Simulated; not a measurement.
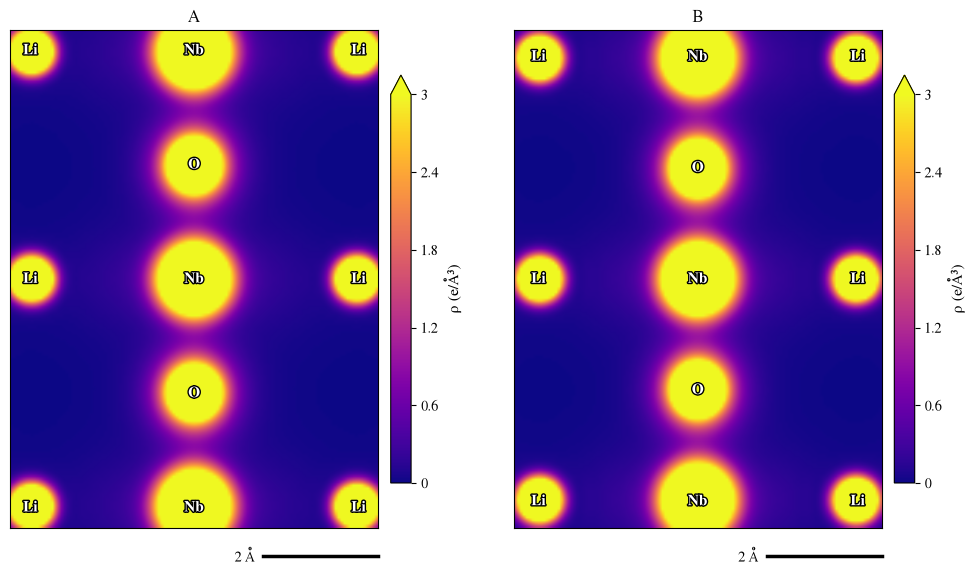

Li5NbO5. The valence pseudo-density of two cells that differ in size, on the (110) plane of each (indices in the axes of the calculation cell), at one length scale and on one colour scale; one has 8.5 and the other 9.2 Å³ an atom.

These are results of DFT LDA, scalar-relativistic, plane waves, PAW, not measurements.

The density is the valence pseudo-density of a PAW calculation; it isn't the true density close to the nuclei.

### Which panel shows the smaller cell, and what does the compression change?

Panel B is the smaller cell, by 8 % in volume. From the larger cell to the smaller, one Nb–O contact goes from 1.98 to 1.93 Å, and the density at its midpoint from 0.89 to 1 e/Å³; the pressure goes from −1.5 to 15 GPa; the Kohn–Sham gap goes from 3.1 eV to 3.4 eV.

PAW datasets: the set soft_1.

Timing: of two timed runs behind this (LDA single point; inputs of 11 atoms), the shorter needed 9.2 s of wall time and the longer 10 s, on 4 threads of Arm Neoverse N1. The hosts were shared, and the program was a development build.
